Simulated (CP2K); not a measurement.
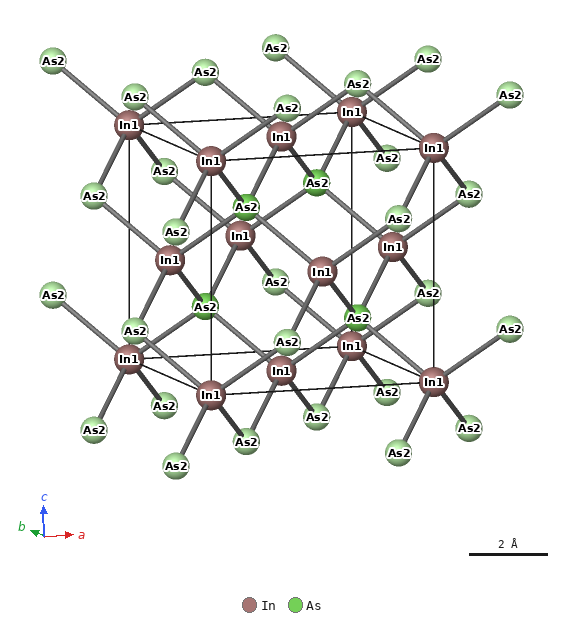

*The structure (ball-and-stick view of the cell 4 times as large as that of the calculation, set on its symmetry axes, seen slightly off an axis; neighbours outside the cell are drawn fainter; atoms are numbered from 1 in the order of the input).*

**Single-point calculation, with input and output: InAs**

The run: single-point calculation of InAs (F-43m, 2 atoms in the cell). Method and program: with the settings of its input (CP2K 2026.2).

The structure derives from an entry of the Crystallography Open Database. The geometry comes from this level: r2SCAN. It belongs to a series of runs on one base structure; here: XC_FUNCTIONAL = BP.

What the program printed:
```
yd34r5

 CP2K| version string:                                       CP2K version 2026.2
 CP2K|            -lib tblite libvori libbqb
 CP2K| Input file name                                                   run.inp

 GLOBAL| Force Environment number                                              1
 GLOBAL| Cholesky decomposition library                                ScaLAPACK
 GLOBAL| Direct generalized diagonalization requested                          F
 GLOBAL| Matrix multiplication library                                 ScaLAPACK

 GENERATE|  Preliminary Number of Bonds generated:                             0
 GENERATE|  Achieved consistency in connectivity generation.

 *******************************************************************************
 *******************************************************************************
 **                                                                           **
 **     #####                         ##              ##                      **
 **    ##   ##            ##          ##              ##                      **
 **   ##     ##                       ##            ######                    **
 **   ##     ##  ##   ##  ##   #####  ##  ##   ####   ##    #####    #####    **
 **   ##     ##  ##   ##  ##  ##      ## ##   ##      ##   ##   ##  ##   ##   **
 **   ##  ## ##  ##   ##  ##  ##      ####     ###    ##   ######   ######    **
 **    ##  ###   ##   ##  ##  ##      ## ##      ##   ##   ##       ##        **
 **     #######   #####   ##   #####  ##  ##  ####    ##    #####   ##        **
 **           ##                                                    ##        **
 **                                                                           **
 **                                                ... make the atoms dance   **
 **                                                                           **
 **                      J. Chem. Phys. 152, 194103 (2020)                    **
 **                                                                           **
 *******************************************************************************

 TOTAL NUMBERS AND MAXIMUM NUMBERS

  Total number of            - Atomic kinds:                                   2
                             - Atoms:                                          2
                             - Shell sets:                                     2
                             - Shells:                                        12
                             - Primitive Cartesian functions:                 10
                             - Cartesian basis functions:                     44
                             - Spherical basis functions:                     38

  Maximum angular momentum of- Orbital basis functions:                        3
                             - Local part of the GTH pseudopotential:          0
                             - Non-local part of the GTH pseudopotential:      4

 SCF PARAMETERS         Density guess:                                    ATOMIC
                        --------------------------------------------------------
                        max_scf:                                              80
                        max_scf_history:                                       0
                        max_diis:                                              4
                        --------------------------------------------------------
                        eps_scf:                                        1.00E-06
                        eps_scf_history:                                0.00E+00
                        eps_diis:                                       1.00E-01
                        eps_eigval:                                     1.00E-05
                        --------------------------------------------------------
                        level_shift [a.u.]:                             0.000000
                        added MOs                                         8    0
                        --------------------------------------------------------
                        Mixing method:                            BROYDEN_MIXING
                                                charge density mixing in g-space
                        --------------------------------------------------------
                        Smear method:                                FERMI_DIRAC
                        Electronic temperature [K]:                        232.0
                        Electronic temperature [a.u.]:                  7.35E-04
                        Accuracy threshold:                             1.00E-10
                        --------------------------------------------------------
                        No outer SCF

 Extrapolation method: initial_guess

 Number of electrons:                                                         18
 Number of occupied orbitals:                                                  9
 Number of molecular orbitals:                                                17

 Number of orbital functions:                                                 38
 Number of independent orbital functions:                                     38

 SCF WAVEFUNCTION OPTIMIZATION

  ------------------------------------------------------------------------------
     1 NoMix/Diag. 0.30E+00    0.5     1.12779428       -62.7888539343 -6.28E+01
     2 Broy./Diag. 0.30E+00    0.7     0.10026867       -62.7506544526  3.82E-02
     3 Broy./Diag. 0.30E+00    0.7     0.09481811       -62.7202250683  3.04E-02
     4 Broy./Diag. 0.30E+00    0.7     0.01570671       -62.7150452298  5.18E-03
     5 Broy./Diag. 0.30E+00    0.7     0.00096313       -62.7274974496 -1.25E-02
     6 Broy./Diag. 0.30E+00    0.7     0.00050658       -62.7219732773  5.52E-03
     7 Broy./Diag. 0.30E+00    0.7     0.00019930       -62.7195463578  2.43E-03
     8 Broy./Diag. 0.30E+00    0.8     0.00017595       -62.7199990548 -4.53E-04
     9 Broy./Diag. 0.30E+00    0.7     0.00000157       -62.7202297329 -2.31E-04
    10 Broy./Diag. 0.30E+00    0.7     0.00000123       -62.7202331556 -3.42E-06
    11 Broy./Diag. 0.30E+00    0.7     0.00000083       -62.7202327661  3.89E-07

  *** SCF run converged in    11 steps ***

  Electronic density on regular grids:        -17.9999999976        0.0000000024
  Core density on regular grids:               17.9999999975       -0.0000000025
  Total charge density on r-space grids:       -0.0000000001
  Total charge density g-space grids:          -0.0000000001

  Overlap energy of the core charge distribution:               0.00000000086626
  Self energy of the core charge distribution:               -103.51323037769340
  Core Hamiltonian energy:                                     31.21225160856790
  Hartree energy:                                              18.69688885949953
  Exchange-correlation energy:                                 -9.11612041028907
  Electronic entropic energy:                                  -0.00002244709288
  Fermi energy:                                                 0.15131223039235

  Total energy:                                               -62.72023276614167
  Total energy (extrapolated to T->0):                        -62.72022154259523

 KPOINTS| Band Structure Calculation
 KPOINTS| Number of k-point sets                                               6
 KPOINTS| Number of added MOs/bands                                            6
 KPOINTS| Number of k-points in set    1                                       1
 KPOINTS| In units of b-vector [2pi/Bohr]
 KPOINTS| Special point     1 not specifi     0.000000     0.000000     0.000000
 KPOINTS| Time for k-point line                                            0.003
 KPOINTS| Number of k-points in set    2                                       1
 KPOINTS| In units of b-vector [2pi/Bohr]
 KPOINTS| Special point     1 not specifi    -0.500000    -0.500000     0.000000
 KPOINTS| Time for k-point line                                            0.003
 KPOINTS| Number of k-points in set    3                                       1
 KPOINTS| In units of b-vector [2pi/Bohr]
 KPOINTS| Special point     1 not specifi    -0.375000    -0.375000     0.250000
 KPOINTS| Time for k-point line                                            0.003
 KPOINTS| Number of k-points in set    4                                       1
 KPOINTS| In units of b-vector [2pi/Bohr]
 KPOINTS| Special point     1 not specifi    -0.375000     0.000000     0.375000
 KPOINTS| Time for k-point line                                            0.003
 KPOINTS| Number of k-points in set    5                                       1
 KPOINTS| In units of b-vector [2pi/Bohr]
 KPOINTS| Special point     1 not specifi     0.000000     0.000000     0.500000
 KPOINTS| Time for k-point line                                            0.003
 KPOINTS| Number of k-points in set    6                                       1
 KPOINTS| In units of b-vector [2pi/Bohr]
 KPOINTS| Special point     1 not specifi    -0.500000    -0.250000     0.250000
 KPOINTS| Time for k-point line                                            0.003

 ENERGY| Total FORCE_EVAL ( QS ) energy [hartree]            -62.720232026769750

 FORCES| Atomic forces [hartree/bohr]
 FORCES|   Atom     x               y               z               |f|
 FORCES|      1 -1.46698757E-09 -8.90822752E-10  1.21848961E-08   1.23051741E-08
 FORCES|      2  3.04287912E-09  1.80215611E-09 -1.15535044E-08   1.20826464E-08
 FORCES| Sum     1.57589155E-09  9.11333358E-10  6.31391725E-10
 FORCES| Total atomic force                                       1.92681556E-09

 STRESS| Analytical stress tensor [bar]
 STRESS|                        x                   y                   z
 STRESS|      x        3.29820663872E+04   8.09998638423E-02   5.72755596055E-02
 STRESS|      y        8.09998638423E-02   3.29819738315E+04   3.48755118855E-02
 STRESS|      z        5.72755596055E-02   3.48755118855E-02   3.29819398736E+04
 STRESS| 1/3 Trace                                             3.29819933641E+04
 STRESS| Determinant                                           3.58782044138E+13

 STRESS| Eigenvectors and eigenvalues of the analytical stress tensor [bar]
 STRESS|                        1                   2                   3
 STRESS| Eigenvalues   3.29819168099E+04   3.29819269993E+04   3.29821362831E+04
 STRESS|      x          -0.210219976572     -0.536313849744      0.817419730630
 STRESS|      y          -0.275160681599      0.834761532793      0.476927439629
 STRESS|      z           0.938133338472      0.124662095047      0.323056034313
```

The run was set up as follows.

Input file:
```
&GLOBAL
 PROJECT run
 RUN_TYPE ENERGY_FORCE
 PRINT_LEVEL LOW
&END GLOBAL
&FORCE_EVAL
 METHOD QS
 STRESS_TENSOR ANALYTICAL
 &DFT
  BASIS_SET_FILE_NAME BASIS_MOLOPT
  POTENTIAL_FILE_NAME GTH_POTENTIALS
  &QS
   EXTRAPOLATION USE_GUESS
  &END QS
  &MGRID
   CUTOFF 350
   REL_CUTOFF 50
  &END MGRID
  &XC
   &XC_FUNCTIONAL BP
   &END XC_FUNCTIONAL
  &END XC
  &KPOINTS
   SCHEME MONKHORST-PACK 5 5 5
   SYMMETRY F
   FULL_GRID F
  &END KPOINTS
  &SCF
   ADDED_MOS 8
   EPS_SCF 1e-6
   MAX_SCF 80
   &DIAGONALIZATION
   &END DIAGONALIZATION
   &MIXING
    METHOD BROYDEN_MIXING
    ALPHA 0.3
   &END MIXING
   &SMEAR
    METHOD FERMI_DIRAC
    ELECTRONIC_TEMPERATURE [K] 232
   &END SMEAR
   &PRINT
    &ITERATION_INFO
    &END ITERATION_INFO
   &END PRINT
  &END SCF
  &PRINT
   &BAND_STRUCTURE
    FILE_NAME bands.bs
    ADDED_MOS 6
    &KPOINT_SET
     UNITS B_VECTOR
     SPECIAL_POINT 0.00000000 0.00000000 0.00000000
     NPOINTS 0
    &END KPOINT_SET
    &KPOINT_SET
     UNITS B_VECTOR
     SPECIAL_POINT -0.50000000 -0.50000000 0.00000000
     NPOINTS 0
    &END KPOINT_SET
    &KPOINT_SET
     UNITS B_VECTOR
     SPECIAL_POINT -0.37500000 -0.37500000 0.25000000
     NPOINTS 0
    &END KPOINT_SET
    &KPOINT_SET
     UNITS B_VECTOR
     SPECIAL_POINT -0.37500000 0.00000000 0.37500000
     NPOINTS 0
    &END KPOINT_SET
    &KPOINT_SET
     UNITS B_VECTOR
     SPECIAL_POINT 0.00000000 0.00000000 0.50000000
     NPOINTS 0
    &END KPOINT_SET
    &KPOINT_SET
     UNITS B_VECTOR
     SPECIAL_POINT -0.50000000 -0.25000000 0.25000000
     NPOINTS 0
    &END KPOINT_SET
   &END BAND_STRUCTURE
  &END PRINT
 &END DFT
 &SUBSYS
  &CELL
   A 4.31984486 0.00000000 0.00000000
   B 2.15992243 3.74109538 0.00000000
   C 2.15992243 1.24703180 3.52713855
  &END CELL
  &COORD
   SCALED
   In -0.00000000 0.00000000 0.00000000
   As 0.25000000 0.25000000 0.25000000
  &END COORD
  &KIND In
   BASIS_SET DZVP-MOLOPT-SR-GTH
   POTENTIAL GTH-PBE
  &END KIND
  &KIND As
   BASIS_SET DZVP-MOLOPT-SR-GTH
   POTENTIAL GTH-PBE
  &END KIND
 &END SUBSYS
 &PRINT
  &STRESS_TENSOR
  &END STRESS_TENSOR
  &FORCES
  &END FORCES
 &END PRINT
&END FORCE_EVAL
```

Launch command:
```bash
cp2k.psmp -i run.inp
```

Results in brief:

```tsv
quantity	value
outcome	converged
space group (tolerance 0.01 Å)	F-43m (216)
electrons treated	18
free energy	−1706.7044 eV
band gap	none (metallic)
pressure	3.30 GPa
largest force (length of the vector)	under 0.001 eV/Å
hardware	2 threads of Arm Neoverse V2, 24 GiB of memory available, shared host
wall time	11 s (CPU time 19 s)
peak memory	0.27 GiB
```

Settings noted for this run: XC_FUNCTIONAL = BP.
